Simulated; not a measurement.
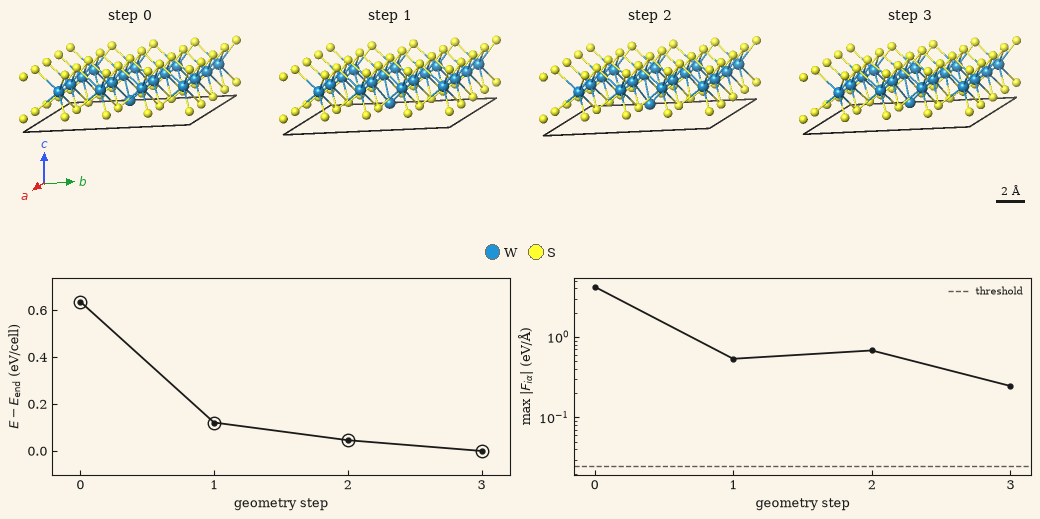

Frames of a relaxation of a defect cell of composition W17S31, marked on the history of the run. A ball-and-stick model of the cell of the calculation, outlined in the plane, without the vacuum (origin shifted), seen slightly off an axis.

Case: W on a S site (i), charge +0, atoms relaxed at the host's cell.

Theory: DFT PBE+D3(BJ), scalar-relativistic, plane waves, PAW. Settings: plane-wave cutoff 420 eV; k-point mesh 2 × 2 × 2; occupations gaussian; smearing width 0.01 eV; no spin polarisation; atoms relaxed in a fixed cell; force threshold 0.025 eV/Å; at most 45 steps.

> Describe the path.

The run was cut off at its time limit before the relaxation converged, so the last structure is only a point on the way. After 3 geometry steps the energy has fallen by 0.637 eV per cell of the calculation. Largest force component: 4.2 eV/Å at the start, 0.25 eV/Å at the end. The atom that moves furthest relative to the structure's centre is an S atom (0.18 Å along the normal (+c)). By element the largest moves are S 0.18 Å, W 0.15 Å. The cell stays as it was. Some distances before and after: W–W 2.411 → 2.570 Å, W–W 3.160 → 3.100 Å, S–W 2.411 → 2.447 Å, W–W 3.160 → 3.177 Å. Bond angles that change, for instance: W–W–W 81.9° → 74.2°, W–W–S 81.6° → 88.3°, W–W–S 81.9° → 75.4°. From step 0 to 1: a W atom moves most (0.20 Å), energy −0.515 eV per cell of the calculation. From step 1 to 2: an S atom moves most (0.10 Å), energy −75.4 meV per cell of the calculation. From step 2 to 3: a W atom moves most (0.12 Å), energy −45.8 meV per cell of the calculation.

| step | E − E(0), meV/atom | largest force component, eV/Å |
| --- | --- | --- |
| 0 | 0.00 | 4.2065 |
| 1 | -10.74 | 0.5351 |
| 2 | -12.31 | 0.6791 |
| 3 | -13.26 | 0.2457 |
